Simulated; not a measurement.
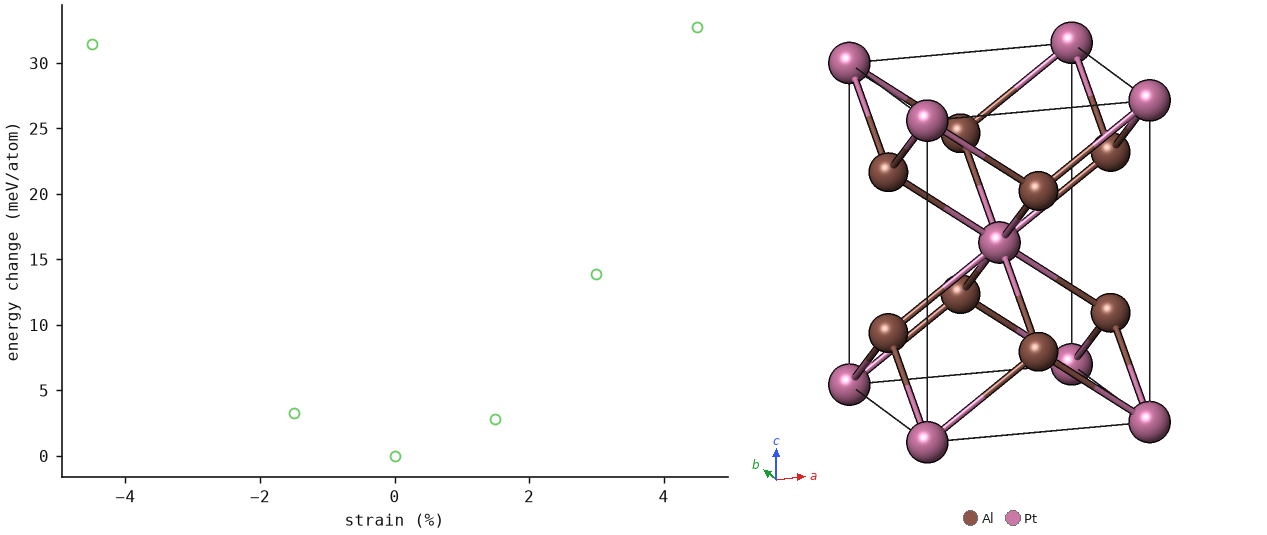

The figure shows the energy change against strain for Al₂Pt, space group Fm-3m (No. 225). The cell is drawn beside the plot.

Cell as given: a = 4.169 Å, b = 4.169 Å, c = 5.897 Å, α = 90.00°, β = 90.00°, γ = 90.00°; 6 atoms.

Computed with an electronic-structure code: energy, stress and cell of a relaxed crystal along a series of strains, atoms and what the cell freedom names relaxed within the symmetry; plane waves with PAW datasets, Γ-centred k mesh; energies extrapolated to zero smearing. Level: PBEsol, no spin polarisation.

- wave cutoff: 420 eV
- k mesh: 8×8×6
- occupations: Gaussian
- smearing width: 0.1 eV
- strain kind: biaxial in the ab plane
- cell freedom: length and tilt of c free

The point at strain −3.0 % is left out of the plot. What does the calculation give there?

| strain (%) | energy change (meV/atom) |
| --- | --- |
| −3.0 | 14.31 |

Wall-clock times with 6 atoms in the input: PBEsol single point, 10 s; PBEsol cell relaxation (6 runs), 39 to 73 s each. They ran on one thread of Arm Neoverse V1. Each time covers all that its run computed. The hosts were shared, and the program was a development build.
